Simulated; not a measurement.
Scan of the k-point mesh.
- system: Te (P3_221, 3 atoms in the cell)
- method: DFT r2SCAN, scalar-relativistic, plane waves, PAW; cutoff 500 eV, Gaussian smearing of 0.02 eV
ΔE is the free energy less its value at the densest setting, 12×12×8.
Dashed lines or grey bands mark the tolerance: 1 meV/atom and 0.02 eV.
On logarithmic panels, open markers lie below the reference value and filled ones above.
Values: 3×3×1, 3×3×2, 6×6×4, 9×9×4 and 12×12×8.

**How do the results converge (to 1 meV/atom, 0.1 GPa and 0.02 eV)?**

The free energy is within 1 meV/atom of the densest setting's value from 9×9×4 on. It is off by 180 meV/atom at 3×3×1, 57 meV/atom at 3×3×2 and 1.5 meV/atom at 6×6×4. The pressure is within 0.1 GPa of the densest setting's value from 6×6×4 on. It is −0.8 GPa at 3×3×1, 1.6 GPa at 3×3×2 and 1.1 GPa at 12×12×8. The gap on the mesh is within 0.02 eV of the densest setting's value from 3×3×2 on. It is off by 1.5 eV at 3×3×1 (always above it). The system has a gap, so the error falls steeply with the mesh.

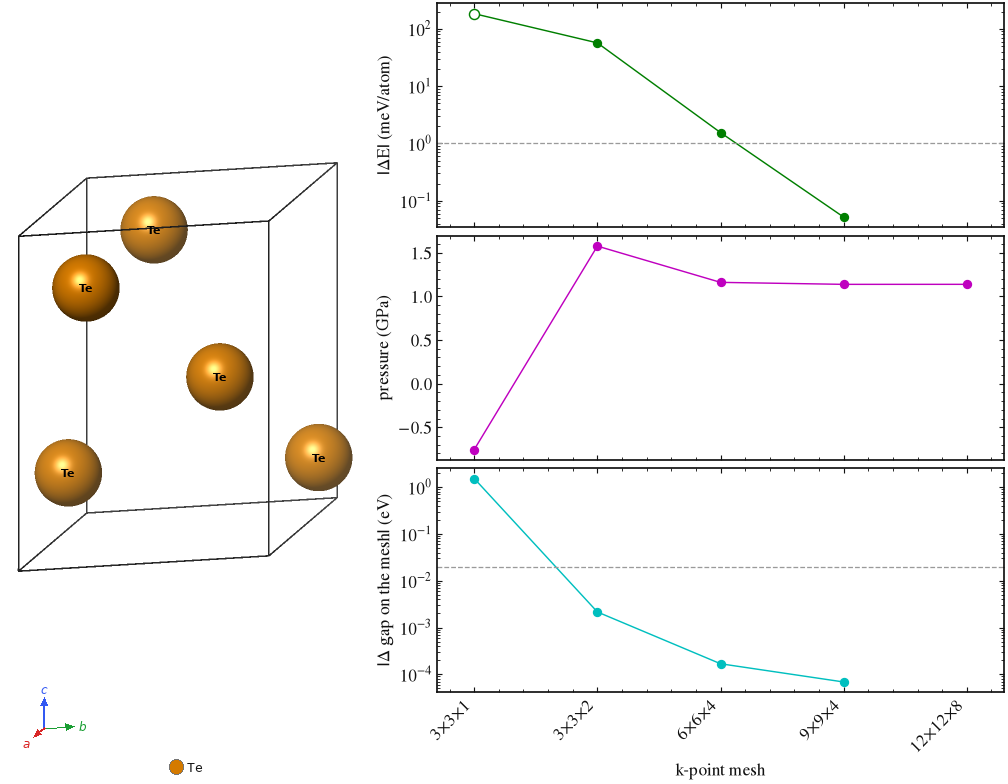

Beside the plot: the structure.

Time and hardware: 5 timed runs behind this (r2SCAN single point; inputs of 3 atoms) took 2.2 to 41 s of wall time each (median 8.1 s), on 2 threads (processor not recorded). The program was a development build.
